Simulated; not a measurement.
System: ScAl₃, space group Pm-3m (No. 221).

Structure:
```yaml
crystal:
  lattice:
    - [0.00000, -4.07130, 0.00000]
    - [0.00000, 0.00000, -4.07130]
    - [12.21390, 0.00000, 0.00000]
  atoms:
    - { symbol: Sc, position: [0.00000, 0.00000, 0.24998] }
    - { symbol: Sc, position: [0.00000, 0.00000, 0.58332] }
    - { symbol: Sc, position: [0.00000, 0.00000, 0.91665] }
    - { symbol: Al, position: [0.00000, 0.50000, 0.08332] }
    - { symbol: Al, position: [0.00000, 0.50000, 0.41665] }
    - { symbol: Al, position: [0.00000, 0.50000, 0.74998] }
    - { symbol: Al, position: [0.50000, 0.50000, 0.24998] }
    - { symbol: Al, position: [0.50000, 0.50000, 0.58332] }
    - { symbol: Al, position: [0.50000, 0.50000, 0.91665] }
    - { symbol: Al, position: [0.50000, 0.00000, 0.08332] }
    - { symbol: Al, position: [0.50000, 0.00000, 0.41665] }
    - { symbol: Al, position: [0.50000, 0.00000, 0.74998] }
```

How it was computed, with an electronic-structure code: rigid opening of a crystal across a plane by lengthening cell vector c along the normal, one cut a cell, unrelaxed, by plane-wave density functional theory with PAW datasets, free energies less that of the undisturbed cell; scalar-relativistic. Level: PBEsol, no spin polarisation.

wave cutoff 420 eV; k mesh 12×12×4; occupations Gaussian; smearing width 0.15 eV; k shift (0, 0, 0) (mesh steps); start relaxed; height of the cut 0 (fraction of cell vector c).

What does the calculation give for the separation energy and traction against opening? The opening takes the values −0.30, 0.00, 0.25, 0.50, 1.00, 2.00, 3.00, 6.00 Å.

The energy levels off at about 3050 mJ/m², the work of separating the two rigid halves, or 1520 mJ/m² for each new face on average. The energy rises on both sides of the starting structure, which is therefore the lowest of these points. The separation energy is 416.1 mJ/m² at opening −0.30 Å and 3046.4 mJ/m² at 6.00 Å; the lowest computed point is at opening 0.00 Å (0.0 mJ/m²). The traction goes from −30.33 GPa at opening −0.30 Å to 0.02 GPa at 6.00 Å, not monotonically, with a high of 19.77 GPa at 0.50 Å. The greatest sampled traction is 19.8 GPa.

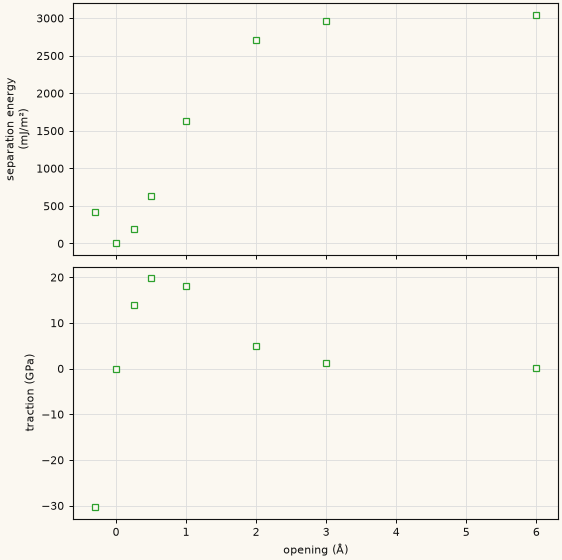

Timing: 8 of the runs behind this (PBEsol single point; inputs of 12 atoms) took 34 to 58 s of wall time each (median 43 s), on 2 threads of Arm Neoverse V1. Launch command: `dft run input.yaml --threads 2 --pin off --max-ram 5120MiB --backend cpu --events-out ev --progress --plain --runs-dir out`. The hosts were shared, and the program was a development build.
